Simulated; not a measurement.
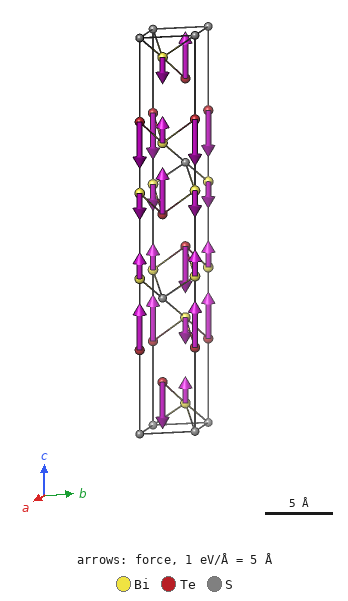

Starting geometry of crystalline Bi2Te2S (set up in R-3m) (coarse preliminary run) with the computed forces as purple arrows. Style: ball-and-stick. Shown: the conventional cell (3 times the calculation's cell), slightly off an axis. Lengths and directions refer to the drawn axes.

Computed with an electronic-structure code, DFT PBE+D3(BJ), scalar-relativistic, plane waves, PAW.

Input file:
```yaml
crystal:
  lattice:
    - [2.1627153757, 1.2486443043, 10.0235946449]
    - [-2.1627153757, 1.2486443043, 10.0235946449]
    - [0.0, -2.4972886087, 10.0235946449]
  atoms:
    - { symbol: Bi, position: [0.608, 0.608, 0.608] }
    - { symbol: Bi, position: [0.392, 0.392, 0.392] }
    - { symbol: Te, position: [0.212, 0.212, 0.212] }
    - { symbol: Te, position: [0.788, 0.788, 0.788] }
    - { symbol: S, position: [0.0, 0.0, 0.0] }
basis:
  ecutwfc: 420
kpoints:
  mp_grid: { grid: [6, 6, 6] }
hamiltonian:
  xc: pbe
  dispersion: d3bj
scf:
  occupations: { method: gaussian, width: 0.1 }
output:
  forces: true
  stress: true
  eigenvalues: true
relax:
  adjacent_minimum: "off"
  f_tol: 0.05
  max_steps: 70
  cell: { stress_tol: 0.5 }
```

Command:
```bash
dft run input.yaml --threads 2 --pin off --max-ram 5120MiB --backend cpu --events-out ev --progress --plain --runs-dir out
```

Question: Is this structure relaxed? If not, where do the atoms go?

Answer: It isn't relaxed: the largest force vector, on Te atoms, is 0.72 eV/Å. The final displacements follow the starting forces only in part (cosine between the two patterns 0.79). The energy falls by 31.3 meV per atom in 3 accepted moves (4 points after the start). The largest force component goes from 0.72 to 0.014 eV/Å. The pressure goes from −3.68 to −0.05 GPa. The SCF was repeated once at an unchanged geometry on a basis and grid sized afresh for the cell, which shifted the energy by 0.3 meV per atom at most. The largest moves relative to the cell, 0.056 Å, are those of Te3 and Te4. Te4 goes along −c. By element the largest moves are Te 0.056 Å, Bi 0.008 Å. S stays in place. The drawn cell changes as follows: a = b 4.325 → 4.249 Å (−1.8 %), c 30.071 → 29.375 Å (−2.3 %); the volume changes by −5.7 %. Some distances before and after: Bi1–Te3 3.129 → 3.038 Å, Bi1–S5 3.058 → 2.994 Å. The space group stays R-3m (No. 166).

The PBE+D3(BJ) cell relaxation behind this (5 atoms in its input) took 27 s of wall time on 2 threads of Arm Neoverse V2, with a peak memory of 0.54 GiB. The host was shared, so the time is rough. The program was a development build.
